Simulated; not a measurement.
F

```
CELL_PARAMETERS angstrom
5.09965 0.00000 0.21305
0.00000 3.38131 0.00000
-0.30580 0.00000 6.71569
ATOMIC_POSITIONS crystal
F 0.25025 0.66007 0.59383
F 0.75025 0.16007 0.59383
F 0.24975 0.16007 0.90617
F 0.74975 0.66007 0.90617
F 0.24975 0.83993 0.40617
F 0.74975 0.33993 0.40617
F 0.25025 0.33993 0.09383
F 0.75025 0.83993 0.09383
```

Space group C2/c; a cell that goes back to a database of computed crystals (as listed there, or changed since), not necessarily the ambient phase; started from the database structure prototype, which need not be the ambient phase; changed on purpose from its base cell (hydrostatic strain +3.7%); not relaxed (largest force 1.0 eV/Å).

Method: DFT, HSE06, plane waves, PAW.

Q: What can the converged valence pseudo-density and electron localisation function tell about the bonding?

A: F–F (1.40 Å): the density is about 2.1 e/Å³ at the midpoint; the ELF peaks at about 0.65 between the atoms.

Q: Does the calculation make it a metal, or give it a gap?

A: It is gapped, with a Kohn–Sham gap of 6.3 eV on the k-point mesh (the band edges may lie off the mesh, which would make the gap smaller).

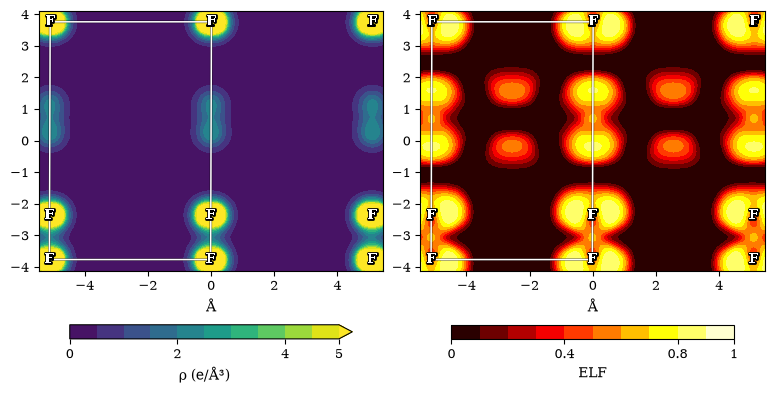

Computed valence pseudo-density and electron localisation function on the (011) plane of the conventional cell, in this order. Atoms just off the plane (F, 0.5 Å away) can leave unmarked features too.

The density is the valence pseudo-density of a PAW calculation; it isn't the true density close to the nuclei.

A run of the HSE06 single point behind this (4 atoms in its input) took 27 s on 4 threads of Intel Xeon 6975P-C (Granite Rapids), with a peak memory of 1.3 GiB. Launch command: `dft run input.yaml --threads 4 --pin off --max-ram 4608MiB --backend cpu --events-out ev --progress --plain --runs-dir out`. The host was shared, so the time is rough. The program was a development build.
